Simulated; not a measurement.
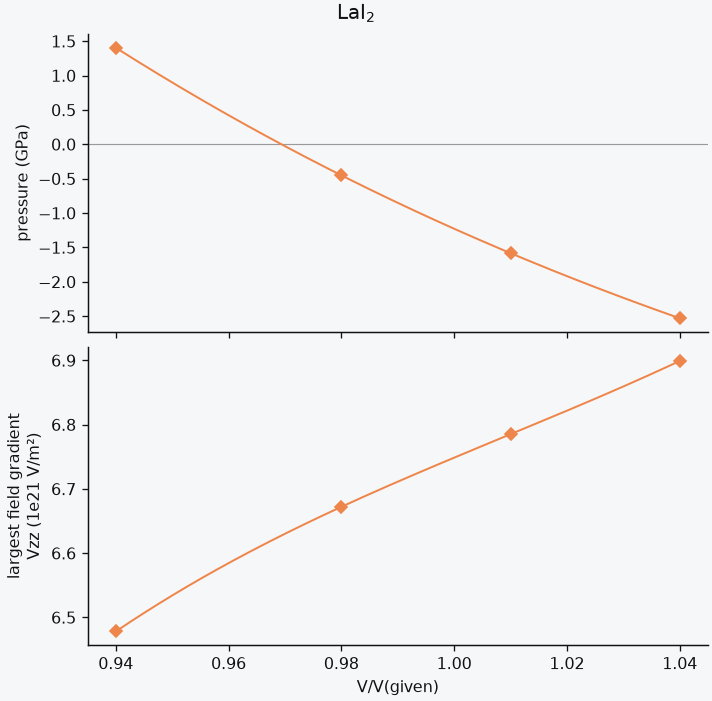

The picture above shows the pressure and largest field gradient Vzz against V/V(given) for LaI₂, space group I4/mmm (No. 139).

Cell as given: a = 7.515 Å, b = 7.515 Å, c = 7.515 Å, α = 149.75°, β = 149.75°, γ = 43.31°; 3 atoms.

Method: periodic Kohn-Sham DFT of a crystal at fixed atoms, scaled to the stated factor times the given cell; pressure positive in compression. Level: PBEsol.

```json
{"setting": "method", "value": "frozen-core PAW"}
{"setting": "relativity", "value": "scalar"}
{"setting": "k mesh", "value": "9×9×9"}
{"setting": "occupations", "value": "Fermi–Dirac"}
{"setting": "smearing width", "value": "0.02 eV"}
{"setting": "wave cutoff", "value": "420 eV"}
{"setting": "PAW set", "value": "soft_2"}
```

V(given) is 35.81 Å³/atom.

The numbers behind the figure:

| V/V(given) | pressure (GPa) | largest field gradient Vzz (1e21 V/m²) |
| --- | --- | --- |
| 0.94 | 1.404 | 6.478 |
| 0.98 | −0.452 | 6.672 |
| 1.01 | −1.584 | 6.785 |
| 1.04 | −2.531 | 6.899 |

Note: PAW files made with PBE; field gradient without spin-orbit coupling on heavy atoms; no gap: field gradients move with the k mesh; no spin-orbit coupling on heavy atoms; the atomic fractions, and in a volume scan the shape, are frozen while scaling, which makes layered, chain and framework solids too stiff.

Time and hardware: 4 timed runs behind this (inputs of 3 atoms) took 9.5 to 17 s of wall time each, on one thread of Intel Xeon Platinum 8488C (Sapphire Rapids). Launch command: `dft run input.yaml --threads 1 --pin off --max-ram 4096MiB --backend cpu --events-out ev --progress --plain --runs-dir out`. The hosts were shared with other jobs. The program was a development build.
